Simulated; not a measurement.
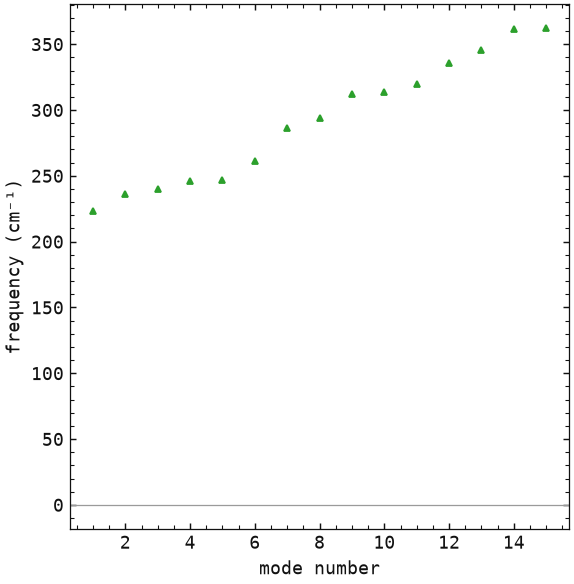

**Figure.** Zone-centre optical phonon frequencies (the three acoustic modes are left out) for TiAl₂, space group Cmmm (No. 65).

No frequency is imaginary, so the structure is stable to these displacements (zone-boundary modes weren't tested here). The highest mode lies at 362.1 cm⁻¹.

Computed with an electronic-structure code: harmonic phonon frequencies at the zone centre with atoms at rest in the given cell, without the long-range term of polar modes, the three translations left out, imaginary frequencies are negative; plane waves with PAW datasets, Γ-centred k mesh. Level: LDA, no spin polarisation.

```tsv
setting	value
wave cutoff	420 eV
k mesh	10×10×10
occupations	Fermi–Dirac
smearing width	0.15 eV
pressure	0 GPa
phonon method	linear response
```

Structure:
```
CELL_PARAMETERS angstrom
1.93516 -5.97823 0.00000
1.93516 5.97823 0.00000
0.00000 0.00000 3.92656
ATOMIC_POSITIONS crystal
Ti 0.65611 0.34389 0.00000
Ti 0.34389 0.65611 0.00000
Al 0.00000 0.00000 0.00000
Al 0.82700 0.17300 0.50000
Al 0.17300 0.82700 0.50000
Al 0.50000 0.50000 0.50000
```

Note: bands taken in; metal sensitive to the k mesh.

Cost: a run of the LDA phonon calculation behind this needed 5.6 min of wall time on 2 threads of Intel Xeon Platinum 8259CL (Skylake/Cascade Lake), with a peak memory of 1.8 GiB. Command: `dft run input.yaml --threads 2 --pin off --max-ram 7168MiB --backend cpu --events-out ev --progress --plain --runs-dir out`. The host was shared, so the time is rough. The program was a development build.
